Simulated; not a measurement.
The coordinates of a crystal:

```yaml
crystal:
  lattice:
    - [5.65171, 0.00000, 0.00000]
    - [0.00000, 5.65171, 0.00000]
    - [0.00000, 0.00000, 5.65171]
  atoms:
    - { symbol: Ge, position: [0.50000, 0.00000, 0.50000] }
    - { symbol: Ge, position: [0.25000, 0.25000, 0.25000] }
    - { symbol: Ge, position: [0.50000, 0.50000, 0.00000] }
    - { symbol: Ge, position: [0.25000, 0.75000, 0.75000] }
    - { symbol: Ge, position: [0.00000, 0.00000, 0.00000] }
    - { symbol: Ge, position: [0.75000, 0.25000, 0.75000] }
    - { symbol: Ge, position: [0.00000, 0.50000, 0.50000] }
    - { symbol: Ge, position: [0.75000, 0.75000, 0.25000] }
```

What does this file describe?

The element is germanium. Space group: Fd-3m (No. 227). Lattice: face-centred cubic. In terms of structure types, this is diamond. The cell holds eight atoms. Each Ge atom is coordinated by four Ge in a tetrahedral arrangement at 2.45 Å. The bonds build a three-dimensional framework.

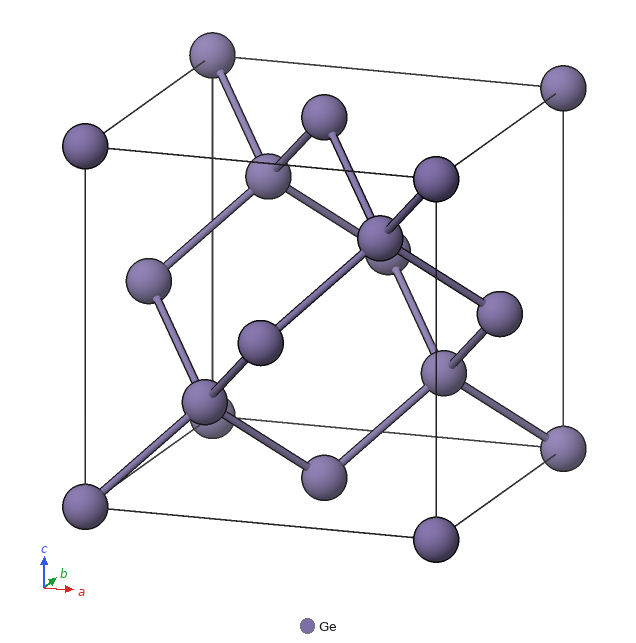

An orthographic ball-and-stick view of the structure, slightly off an axis. The lines enclose the conventional unit cell; boundary atoms appear with their images.

Origin of the cell: a measured structure from the Crystallography Open Database. The cell was then strained or its atoms displaced on purpose. A calculation with the program used it as input.

Cost: the PBEsol single point behind this (2 atoms in its input) took 12 s (wall time) on one thread (processor not recorded). Launch command: `dft run input.yaml --threads 1 --pin off --max-ram 1331MiB --backend cpu --events-out ev --progress --plain --runs-dir out`. The program was a development build.
